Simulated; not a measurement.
# Calculations on TiCo

Part 1: Relaxation

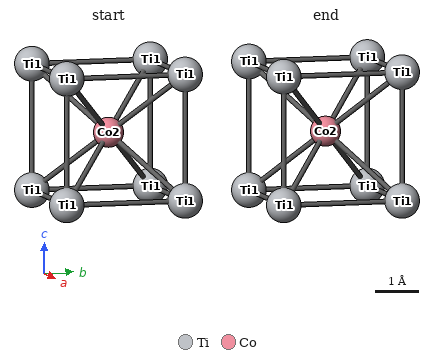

The structure of crystalline TiCo (set up in P4/mmm) before (left) and after (right) a relaxation, at one scale.

Style: ball-and-stick. Shown: the cell of the calculation, slightly off an axis.

Case: biaxial strain in the a-b plane of -2.0 %; c and atoms relaxed.

Method: DFT PBEsol, scalar-relativistic, plane waves, PAW. Set-up: plane-wave cutoff 420 eV; k-point mesh 18 × 18 × 18; occupations gaussian; smearing width 0.1 eV; collinear spin; cell relaxed at fixed a, b, gamma; force threshold 0.008 eV/Å; at most 40 steps.

> What changed between the two?

The atoms keep their places relative to the cell (all moves are under 0.005 Å). The volume changes by +1.8 %, with a = b unchanged at 2.880 Å, c 2.974 → 3.027 Å (+1.8 %). Some distances before and after: Co2–Co2 2.974 → 3.027 Å, Ti1–Ti1 2.974 → 3.027 Å, Ti1–Co2 2.521 → 2.537 Å. The space group stays P4/mmm (No. 123). After 3 accepted moves (5 points after the start) the energy has fallen by 3.1 meV per atom. All forces vanish by symmetry, so only the cell relaxes. Pressure: 5.53 GPa at the start and 1.78 GPa at the end. At 2 points the geometry stayed and the basis and grid were re-selected for the new cell (energy shift of 0.2 meV per atom at most each time).

Part 2: Relaxation

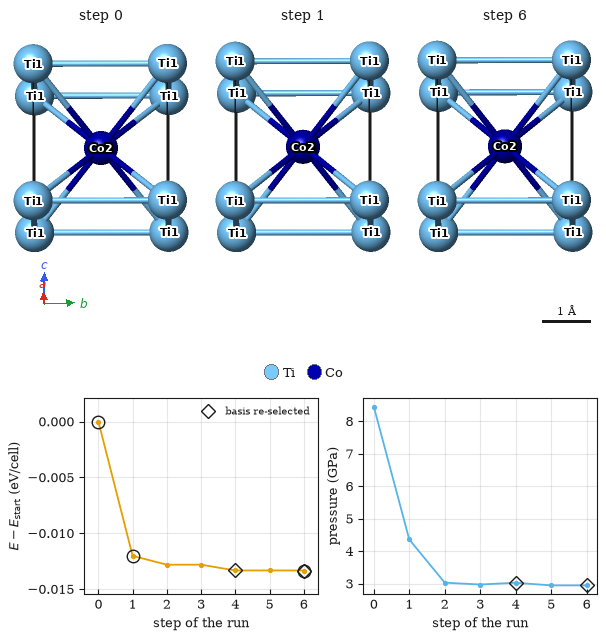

Frames of a relaxation of solid TiCo (set up in P4/mmm), marked on the history of the run. A ball-and-stick model of the cell of the calculation, seen from a free direction.

Case: biaxial strain in the a-b plane of -3.0 %; c and atoms relaxed.

Theory: DFT PBEsol, scalar-relativistic, plane waves, PAW. (plane-wave cutoff 420 eV; k-point mesh 18 × 18 × 18; occupations gaussian; smearing width 0.1 eV; collinear spin; cell relaxed at fixed a, b, gamma; force threshold 0.008 eV/Å; at most 40 steps)

### What happens along the run?

The atoms keep their places relative to the cell (all moves are under 0.005 Å). The volume changes by +2.5 %, with a = b unchanged at 2.850 Å, c 2.991 → 3.067 Å (+2.5 %). Some distances before and after: Ti1–Ti1 2.991 → 3.067 Å, Ti1–Co2 2.510 → 2.533 Å. The space group stays P4/mmm (No. 123). After 4 accepted moves (6 points after the start) the energy has fallen by 13.3 meV per cell of the calculation. All forces vanish by symmetry, so only the cell relaxes. The pressure goes from 8.45 to 2.95 GPa. The SCF was repeated twice at an unchanged geometry on a basis and grid sized afresh for the cell, which shifted the energy by 0.5 meV per cell of the calculation at most. Energy changes below include the shifts from bases selected anew. From step 0 to 1: volume +1.8 %, energy −12.0 meV per cell of the calculation. From step 1 to 6: volume +0.7 %, energy −1.3 meV per cell of the calculation.

Part 3: A change

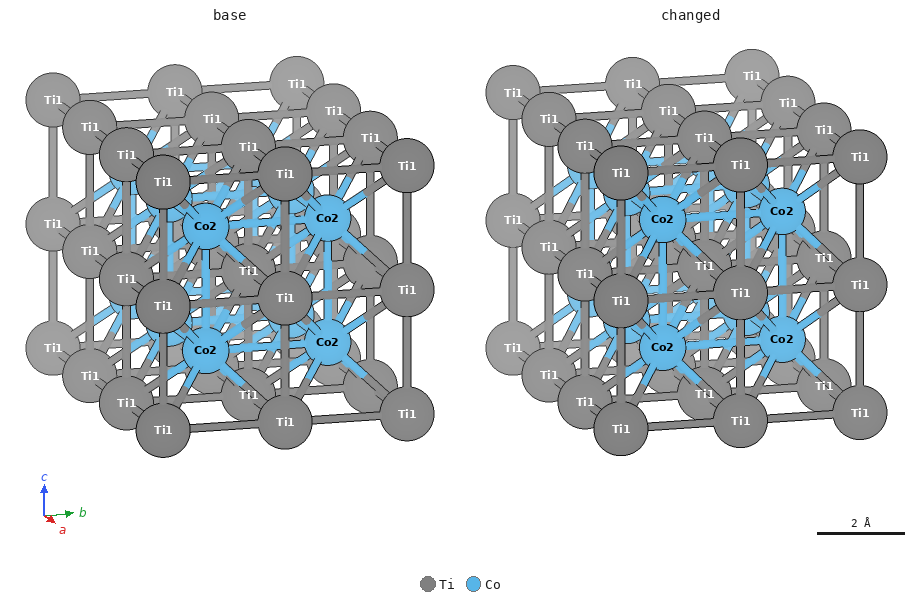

Left: solid TiCo (set up in Pm-3m). Right: the same structure after one change, at the same scale. Style: ball-and-stick. Shown: the cell of the calculation, repeated 3 × 2 × 2 with one cell outlined, slightly off an axis.

All numbers below come from an electronic-structure code, DFT PBEsol, scalar-relativistic, plane waves, PAW. (plane-wave cutoff 420 eV; k-point mesh 18 × 18 × 18; occupations gaussian; smearing width 0.1 eV; collinear spin)

### What distinguishes the right structure from the left one?

Biaxial strain in the a–b plane, −2.0 %, is applied. The c axis and the atoms are relaxed.

### How do the computed properties respond?

The volume changes by −1.1 %, with a = b 2.939 → 2.880 Å (−2.0 %), c 2.939 → 3.027 Å (+3.0 %). The atoms keep their places relative to the cell (all moves are under 0.005 Å). Near-neighbour distances before and after: Ti–Ti 2.939 → 2.880 to 3.027 Å, Co–Co 2.939 → 2.880 to 3.027 Å, Co–Ti 2.545 → 2.537 Å. The space group (tolerance 0.01 Å) goes from Pm-3m (No. 221) to P4/mmm (No. 123). Energy change: +5.4 meV per atom. Pressure: 0.5 GPa before, 1.8 GPa after. The principal stresses (compression positive) are 0.0 GPa along c and 2.7 GPa across it. The absolute magnetisation per cell goes from 0.85 to 0.61 μB (net moment 0.74 and 0.51 μB).

Part 4: Series

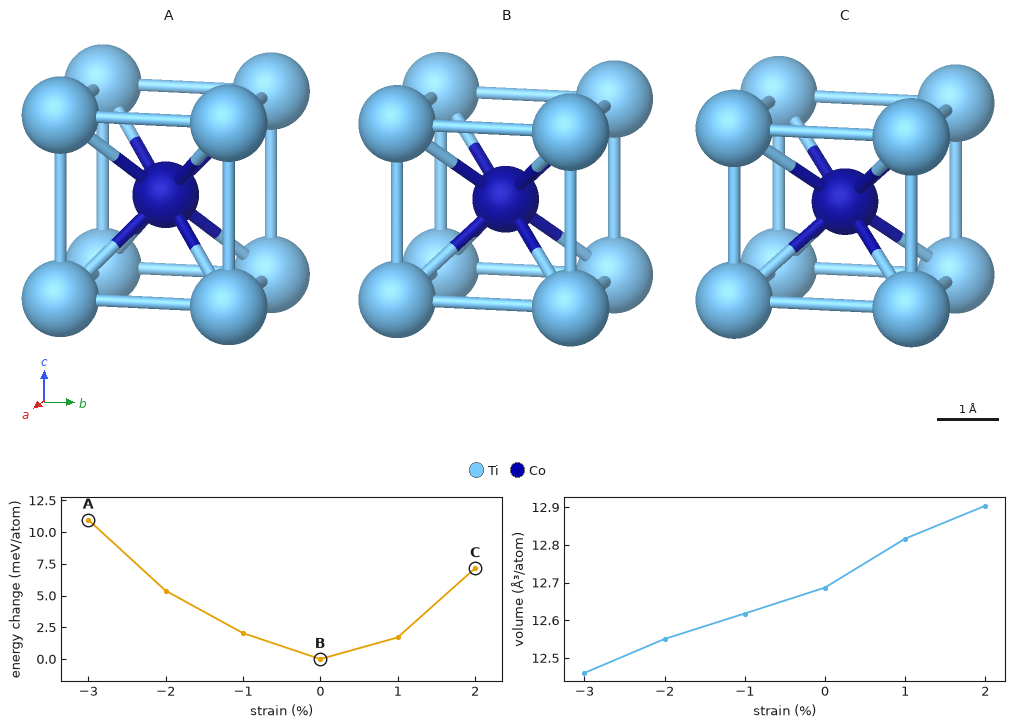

Members of a series of calculations on solid TiCo (set up in Pm-3m), marked on the first curve. A ball-and-stick model of the cell of the calculation, seen slightly off an axis.

These are results of DFT PBEsol, scalar-relativistic, plane waves, PAW, not measurements. Set-up: plane-wave cutoff 420 eV; k-point mesh 18 × 18 × 18; occupations gaussian; smearing width 0.1 eV; collinear spin.

Which kind of strain is it, and how does the structure respond?

Biaxial strain in the a–b plane, c and atoms relaxed. A (strain −3.0 %): energy change 11.0 meV/atom, volume 12.46 Å³ per atom. B (strain 0.0 %): energy change 0.0 meV/atom, volume 12.69 Å³ per atom. C (strain 2.0 %): energy change 7.2 meV/atom, volume 12.90 Å³ per atom. The rest compares A with C. Cell: a = b 2.850 → 2.997 Å (+5.2 %), c 3.067 → 2.873 Å (−6.3 %). Volume +3.6 %. Among the bonded contacts that change: Ti–Ti 3.067 → 2.873 Å, Co–Co 3.067 → 2.873 Å, Ti–Ti 2.850 → 2.997 Å.

Wall time of the runs with 2 atoms in the input, where recorded: PBEsol single point, 12 s; PBEsol cell relaxation (5 runs), 94 s to 2.8 min each. They ran on one thread of Intel Xeon 6975P-C (Granite Rapids). Launch command: `dft run input.yaml --threads 1 --pin off --max-ram 2560MiB --backend cpu --events-out ev --progress --plain --runs-dir out`. This isn't a like-for-like benchmark. The hosts were shared, so the times are rough. The program was a development build.
